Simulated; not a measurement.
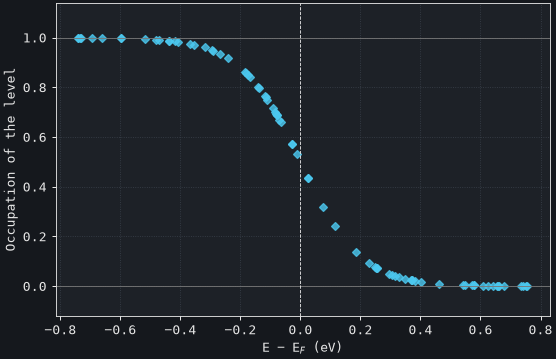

Occupations of the one-electron levels of the k mesh against their energy, from a run on Cr₂B, space group I4/mcm, 6 atoms in the cell, with the program.

### Name the smearing function and its width.

Fermi-Dirac smearing with a width of 0.1 eV. The occupations stay between 0 and 1 and have long exponential tails; the slope at the Fermi level is 1/(4 × width).

The run behind this (6 atoms in its input) needed 2.2 s on one thread of Arm Neoverse V2, with a peak memory of 0.33 GiB. The host was shared with other jobs. The program was a development build.
